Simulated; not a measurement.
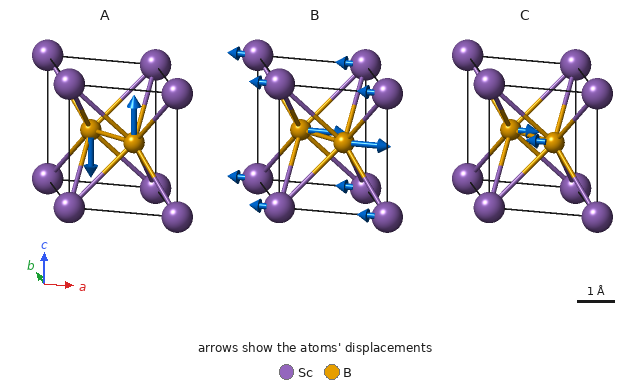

Three optical modes of solid ScB2 at 1.02 times its rest volume at the zone centre, in no order (one member of each degenerate set). The blue arrows are the displacements of the atoms (eigenvector over the root of the mass), of arbitrary overall length and sign. A ball-and-stick model of the cell of the calculation, seen slightly off an axis.

Level of theory: DFT PBEsol, scalar-relativistic, plane waves, PAW. Settings: plane-wave cutoff 420 eV; k-point mesh 18 × 18 × 12; occupations fermi dirac; smearing width 0.15 eV; no spin polarisation.

The frequencies depend somewhat on the k-mesh and the smearing.

### Rank the modes by frequency, softest first.

B (413 cm⁻¹), A (605 cm⁻¹), C (756 cm⁻¹). B, E₁u: The B sublattice moves against the Sc sublattice, along a; the kinetic energy is shared as B 68 %, Sc 32 %. A, B₁g: The Sc atoms stay at rest; all motion is along c; atoms of one kind move against one another, with no net shift of their sublattice. C, E₂g: The Sc atoms stay at rest; all motion is along a; atoms of one kind move against one another, with no net shift of their sublattice; it stretches short B–B bonds (1.81 Å). The crystal is metallic in this run.

Cost: the PBEsol phonon run behind this needed 72 s on one thread of Arm Neoverse V2, with a peak memory of 1.1 GiB. The command was `dft run input.yaml --threads 1 --pin off --max-ram 3072MiB --backend cpu --events-out ev --progress --plain --runs-dir out`. The host was shared, so the time is rough. The program was a development build.
